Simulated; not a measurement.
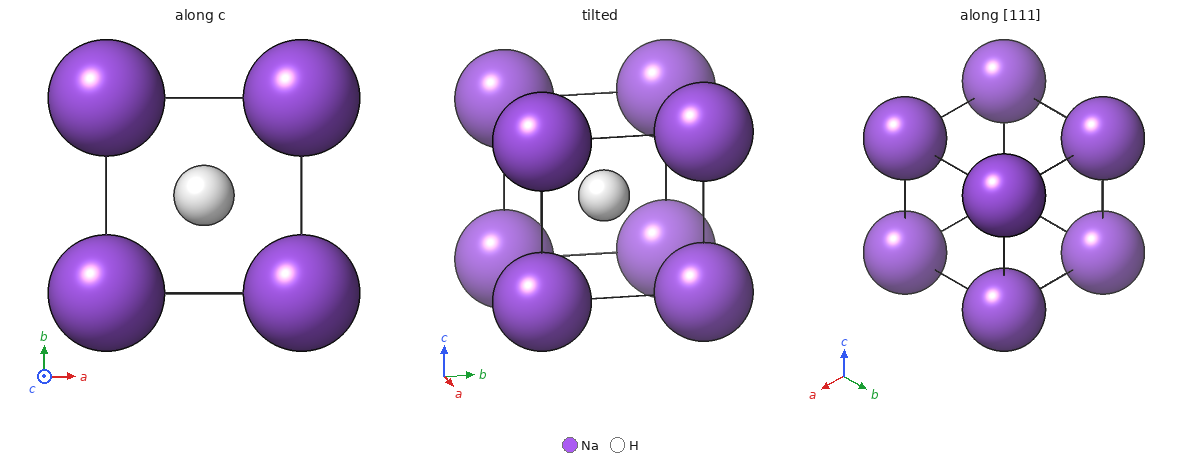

The figure gives a spheres-only picture of the atoms, viewed along the c axis, slightly off an axis and along [111]. Thin lines show the conventional unit cell, with boundary atoms drawn in all their periodic places.

Lattice parameters: a = 2.81 Å, b = 2.81 Å, c = 2.81 Å, α = 90.00°, β = 90.00°, γ = 90.00°.

**What ratio of elements does the structure have?**

NaH. The cell holds 1 Na, 1 H, counting shared atoms by their share.

**What is the Hermann-Mauguin symbol of the space group?**

Pm-3m (No. 221), with Na on 1a and H on 1b.

**Which prototype does it follow?**

Caesium chloride (CsCl, B2) type.

It derives from a structure listed in the Materials Project. The cell was then strained or its atoms displaced on purpose. It went into a calculation with the program.

At this level of theory the cell isn't at rest (compressed, at 4 GPa), so its distances can differ from those at equilibrium, the more so the softer the solid.

Cost: the r2SCAN single point behind this (2 atoms in its input) took 4 s on one thread (processor not recorded). The program was a development build.
